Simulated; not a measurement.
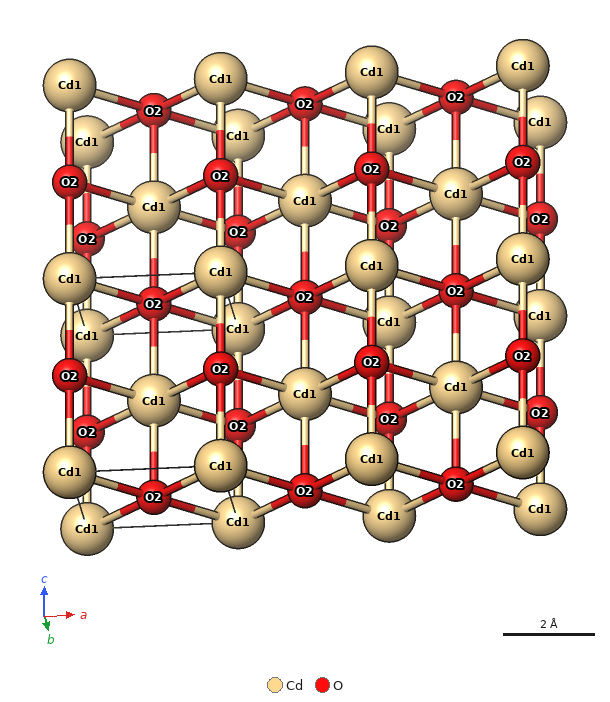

**Figure 1.** The input geometry of run A (ball-and-stick view of the cell 2 times as large as that of the calculation, set on its symmetry axes, repeated 3 × 1 × 2, seen at an oblique angle; atoms are numbered from 1 in the order of the input). Near neighbours in the crystal (not all of them lie inside the picture): Cd has 6 O at 2.30 to 2.37 Å; O has 6 Cd at 2.30 to 2.37 Å.

# Mending a single-point calculation on CdO

System: CdO (I4/mmm, 2 atoms in the cell).
Method of run A: DFT, PBE, plane waves, PAW, no spin polarisation.

The structure derives from an entry of the Crystallography Open Database. Some settings of this run were made unusual or wrong on purpose. Text and figures count atoms from 1; the logs count them from 0 in places.

### The input, run A
```yaml
crystal:
  lattice:
    - [0.0, 2.3694007575, 2.2989562575]
    - [2.3694007575, 0.0, 2.2989562575]
    - [2.3694007575, 2.3694007575, 0.0]
  atoms:
    - { symbol: Cd, position: [0.0, 0.0, 0.0] }
    - { symbol: O, position: [0.5, 0.5, 0.5] }
basis:
  ecutwfc: 420
kpoints:
  mp_grid: { grid: [1, 1, 1] }
hamiltonian:
  xc: pbe
scf:
  occupations: { method: gaussian, width: 0.1 }
  max_iter: 50
output:
  forces: true
  eigenvalues: true
  stress: true
```

Launched with:
```bash
dft run input.yaml --threads 1 --pin off --max-ram 1331MiB --backend cpu --events-out ev --progress --plain --runs-dir out
```

Hardware: 1 thread of an x86-64 CPU, shared host.

### Output, shortened to warnings, some set-up lines, iterations and results (run A)
```
Basis set: ecut = 420 eV, 531 PW (Γ), exchange–correlation on 48×48×48 points (8 copies of the dense FFT grid, shifted against one another)
Symmetry: 16 space group operations
k-points: 1
Initial density: superposition of atomic densities (neutral atoms: chi_scale 0, normalization atom), corrected by the library's trained network
[...]
SCF iter   1: F=—  HF=-8817.955270 eV  |F-HF|=—  |Δ(HF+E_count)|=         —  Δρ=1.23e-1  dr2=4.63e0  ethr=1.77e-3  ⟨swp⟩=4.0  Hψ=67  notcnv=0
SCF iter   2: F=—  HF=-8819.974410 eV  |F-HF|=—  |Δ(HF+E_count)|=    2.02e0  Δρ=1.98e-1  dr2=1.06e1  ethr=1.77e-3  ⟨swp⟩=3.0  Hψ=44  notcnv=0  recentre
SCF iter   3: F=—  HF=-8817.063665 eV  |F-HF|=—  |Δ(HF+E_count)|=    2.91e0  Δρ=8.86e-2  dr2=2.69e0  ethr=1.77e-3  ⟨swp⟩=3.0  Hψ=40  notcnv=0
SCF iter   4: F=—  HF=-8816.961367 eV  |F-HF|=—  |Δ(HF+E_count)|=   1.02e-1  Δρ=1.23e-2  dr2=3.37e-2  ethr=1.77e-3  ⟨swp⟩=1.0  Hψ=25  notcnv=0
SCF iter   5: F=—  HF=-8816.965783 eV  |F-HF|=—  |Δ(HF+E_count)|=   4.42e-3  Δρ=2.07e-2  dr2=1.56e-1  ethr=1.30e-4  ⟨swp⟩=1.0  Hψ=17  notcnv=0
SCF iter   6: F=—  HF=-8817.004155 eV  |F-HF|=—  |Δ(HF+E_count)|=   3.84e-2  Δρ=6.60e-2  dr2=1.40e0  ethr=1.30e-4  ⟨swp⟩=2.0  Hψ=21  notcnv=0  recentre
SCF iter   7: F=—  HF=-8816.961458 eV  |F-HF|=—  |Δ(HF+E_count)|=   4.27e-2  Δρ=7.68e-3  dr2=2.11e-2  ethr=1.30e-4  ⟨swp⟩=2.0  Hψ=26  notcnv=0
SCF iter   8: F=—  HF=-8816.960929 eV  |F-HF|=—  |Δ(HF+E_count)|=   5.28e-4  Δρ=2.47e-3  dr2=1.80e-3  ethr=8.11e-5  ⟨swp⟩=1.0  Hψ=17  notcnv=0
SCF iter   9: F=—  HF=-8816.960948 eV  |F-HF|=—  |Δ(HF+E_count)|=   1.83e-5  Δρ=2.71e-3  dr2=2.40e-3  ethr=6.93e-6  ⟨swp⟩=1.0  Hψ=17  notcnv=0
SCF iter  10: F=—  HF=-8816.960880 eV  |F-HF|=—  |Δ(HF+E_count)|=   6.76e-5  Δρ=9.64e-4  dr2=3.25e-4  ethr=6.93e-6  ⟨swp⟩=1.0  Hψ=17  notcnv=0
SCF iter  11: F=—  HF=-8816.960882 eV  |F-HF|=—  |Δ(HF+E_count)|=   1.64e-6  Δρ=2.56e-4  dr2=1.88e-5  ethr=1.25e-6  ⟨swp⟩=1.0  Hψ=17  notcnv=0
SCF iter  12: F=—  HF=-8816.960853 eV  |F-HF|=—  |Δ(HF+E_count)|=   2.83e-5  Δρ=9.67e-5  dr2=1.25e-6  ethr=7.25e-8  ⟨swp⟩=1.0  Hψ=17  notcnv=0
SCF iter  13: F=-8816.960853 eV  HF=-8816.960853 eV  |F-HF|=1.30e-9  |Δ(HF+E_count)|=   1.77e-8  Δρ=5.79e-6  dr2=3.39e-9  ethr=3.85e-10  ⟨swp⟩=2.0  Hψ=52  notcnv=0
SCF 1 converged in 13 iterations: F = -8816.960853 eV  dr2 = 3.39e-9
SCF converged after 13 iterations
Free energy (F): -8816.960853 eV
Harris-Foulkes:  -8816.960853 eV  (|F-HF|=1.30e-9)
Internal energy: -8816.811965 eV  (E = F + TS)
E sigma→0 (E₀):  -8816.886409 eV
Entropy (-TS):   -0.148889 eV (-74.444 meV/atom)
Fermi energy:    12.608521 eV
--- Per-component energies (eV) ---
  E_band       = -354.890908
  E_kinetic    = 687.049012
  E_local      = -3017.880149  (includes V_loc(G=0)·N_el)
  E_nonlocal   = 81.153792
  E_hartree    = 1393.317664
  E_xc         = -250.862936
  E_vxc        = -316.291770  (∫ρ·V_xc dr)
  E_paw        = -4241.014330  (= ΣΔE_a)
  E_vpaw       = -575.561903  (= ΣTr[D̂ρ^β])
  E_aug_tail   = 0.002541  (compensation charges beyond the density's cutoff)
  E_ewald      = -3468.577558
  E_smearing   = -0.148889  (= −TS)
  E_closure    = 0.000000  (closes the sum)
  Σ components = -8816.960853   (vs F -8816.960853, Δ=0.00e0)
--- Forces (eV/Å), atoms counted from 1 ---
  atom   1  Cd    -0.00000000     0.00000000     0.00000000
  atom   2  O      0.00000000    -0.00000000     0.00000000
  max |Σ_I F_I| component: 3.10e-25 eV/Å
--- Stress (GPa, compression-positive) ---
       10.605673       0.000000       0.000000
        0.000000      10.605673       0.000000
        0.000000       0.000000       8.016204
  P = ⅓ Tr σ = 9.7425 GPa (97.425 kbar)
```

What should be changed in this input?

Answer. The input was spoiled on purpose: one k-point for a small cell (`kpoints.mp_grid.grid`). One point cannot sample the zone of a small cell. The program still converged; that alone doesn't make its numbers results for the intended system.

A run of the same system that converges differs from this input as follows (lines with − go, lines with + come):
```diff
-  mp_grid: { grid: [1, 1, 1] }
+  mp_grid: { grid: [14, 14, 14] }
-  max_iter: 50
```

### Output, shortened to warnings, some set-up lines, iterations and results (run B)
```
Basis set: ecut = 420 eV, 531 PW (Γ), exchange–correlation on 48×48×48 points (8 copies of the dense FFT grid, shifted against one another)
Symmetry: 16 space group operations
k-points: 244 of 2744
Initial density: superposition of atomic densities (neutral atoms: chi_scale 0, normalization atom), corrected by the library's trained network
[...]
SCF iter   1: F=—  HF=-8821.408109 eV  |F-HF|=—  |Δ(HF+E_count)|=         —  Δρ=1.23e-3  dr2=2.00e-4  ethr=1.77e-3  ⟨swp⟩=4.8  Hψ=18035  notcnv=0
SCF iter   2: F=—  HF=-8821.408465 eV  |F-HF|=—  |Δ(HF+E_count)|=   3.56e-4  Δρ=4.25e-4  dr2=1.51e-5  ethr=7.70e-7  ⟨swp⟩=2.4  Hψ=8531  notcnv=0
SCF iter   3: F=—  HF=-8821.408517 eV  |F-HF|=—  |Δ(HF+E_count)|=   5.26e-5  Δρ=1.83e-4  dr2=2.62e-6  ethr=5.80e-8  ⟨swp⟩=2.0  Hψ=6088  notcnv=0
SCF iter   4: F=-8821.408525 eV  HF=-8821.408525 eV  |F-HF|=1.30e-7  |Δ(HF+E_count)|=   7.52e-6  Δρ=2.50e-5  dr2=6.22e-8  ethr=1.01e-8  ⟨swp⟩=2.0  Hψ=6345  notcnv=0
SCF iter   5: F=-8821.408525 eV  HF=-8821.408525 eV  |F-HF|=6.91e-10  |Δ(HF+E_count)|=   1.49e-7  Δρ=4.06e-6  dr2=1.71e-9  ethr=2.39e-10  ⟨swp⟩=2.0  Hψ=6345  notcnv=0
SCF iter   6: F=-8821.408525 eV  HF=-8821.408525 eV  |F-HF|=5.46e-12  |Δ(HF+E_count)|=   1.18e-9  Δρ=4.59e-7  dr2=3.90e-11  ethr=6.58e-12  ⟨swp⟩=1.0  Hψ=11505  notcnv=0
SCF 1 converged in 6 iterations: F = -8821.408525 eV  dr2 = 3.90e-11
SCF converged after 6 iterations
Free energy (F): -8821.408525 eV
Harris-Foulkes:  -8821.408525 eV  (|F-HF|=5.46e-12)
Internal energy: -8821.408249 eV  (E = F + TS)
E sigma→0 (E₀):  -8821.408387 eV
Entropy (-TS):   -0.000276 eV (-0.138 meV/atom)
Fermi energy:    12.948411 eV
--- Per-component energies (eV) ---
  E_band       = -349.586086
  E_kinetic    = 680.335845
  E_local      = -3027.731174  (includes V_loc(G=0)·N_el)
  E_nonlocal   = 83.906599
  E_hartree    = 1404.238269
  E_xc         = -250.432591
  E_vxc        = -315.739552  (∫ρ·V_xc dr)
  E_paw        = -4243.150010  (= ΣΔE_a)
  E_vpaw       = -578.836567  (= ΣTr[D̂ρ^β])
  E_aug_tail   = 0.002372  (compensation charges beyond the density's cutoff)
  E_ewald      = -3468.577558
  E_smearing   = -0.000276  (= −TS)
  E_closure    = -0.000000  (closes the sum)
  Σ components = -8821.408525   (vs F -8821.408525, Δ=0.00e0)
--- Forces (eV/Å), atoms counted from 1 ---
  atom   1  Cd     0.00000000     0.00000000    -0.00000000
  atom   2  O      0.00000000     0.00000000    -0.00000000
  max |Σ_I F_I| component: 1.42e-29 eV/Å
--- Stress (GPa, compression-positive) ---
        5.843269       0.000000       0.000000
        0.000000       5.843269       0.000000
        0.000000       0.000000       9.502066
  P = ⅓ Tr σ = 7.0629 GPa (70.629 kbar)
```

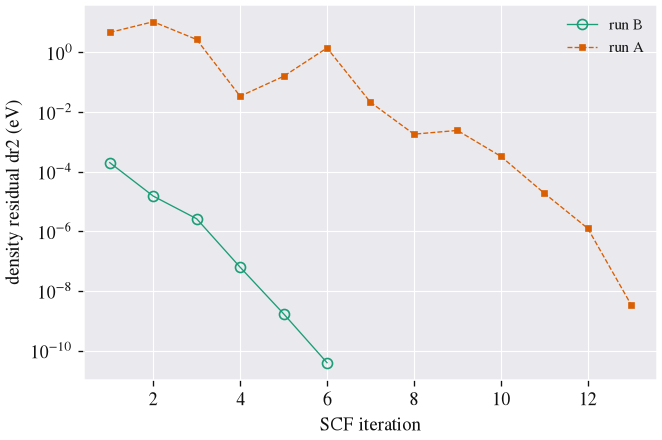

**Figure 2.** Convergence of the two runs: density residual dr2 against the SCF iteration. Run B takes 6 iterations in all, and run A takes 13.

### The two runs side by side

| quantity | run A | run B |
| --- | --- | --- |
| outcome | converged | converged |
| free energy per atom (eV) | −4408.4804 | −4410.7043 |
| energy per atom, smearing taken to zero (eV) | −4408.4432 | −4410.7042 |
| pressure (GPa) | 9.74 | 7.06 |
| largest force (eV/Å) | 0.000 | 0.000 |
| SCF iterations | 13 | 6 |
| irreducible k-points | 1 | 244 |
| plane waves at Γ | 531 | 531 |
| wall time (shared host) | 1.1 s | 9.6 s |

The free energy of run B is 2223.8 meV per atom lower, which comes mainly from the change of mesh; a solver setting shouldn't move a converged energy. The pressure goes from 9.74 to 7.06 GPa. The SCF takes 6 iterations against 13. The irreducible k-points go from 1 to 244.

Notes on run B: The cell is under a pressure of 7.1 GPa at this level, so it is not at its volume of zero pressure.
